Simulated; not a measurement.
# Si12NO22: geometry relaxation (part 4 of 4)

Continued. System: Si12NO22 (defect cell, 35 atoms in the cell). Method: DFT PBEsol, scalar-relativistic, plane waves, PAW, PAW set soft_1, spin-polarised; cutoff 420 eV, 2×2×1 k-mesh, Gaussian smearing of 0.02 eV, collinear spins. The structure derives from an entry of the Crystallography Open Database. It belongs to a series of runs on one base structure; here: end point A relaxed.

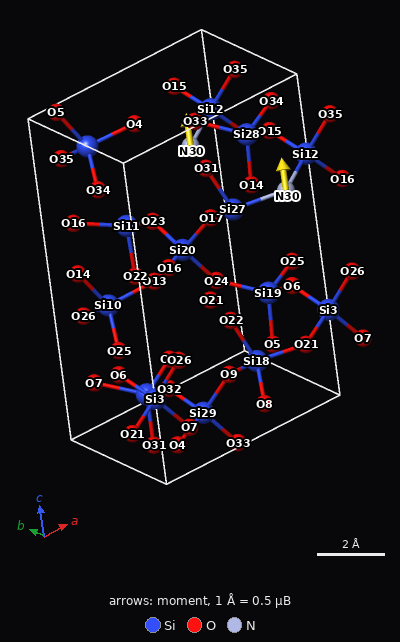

Magnetic moments of the sites as yellow arrows (ball-and-stick view of the cell of the calculation, seen slightly off an axis; bonded neighbours outside the cell are drawn too; atoms are numbered from 1 in the order of the input); small moments hardly show. The run is collinear, so the axis drawn is arbitrary. Site moments: N30 (0.50 μB). They are counted near the atoms and needn't add up to the moment of the cell.

Summary:

| quantity | value |
| --- | --- |
| outcome | converged |
| electrons treated | 185 |
| free energy | −20210.8409 eV |
| Fermi energy | 3.637 eV |
| net moment of the cell | 1.00 μB |
| integrated absolute moment | 1.07 μB |
| final volume | 452.84 Å³ |
| largest force (length of the vector) at the end | 0.009 eV/Å |
| hardware | 4 threads of Arm Neoverse V1, 24 GiB of memory available, shared host |
| wall time | 1.7 min (CPU time 6.6 min) |
| peak memory | 1.4 GiB |

Remarks:

Warnings of the run: the PAW datasets were made with another functional. The k-point mesh may be coarse for a cell of this size, so the results may not be converged.
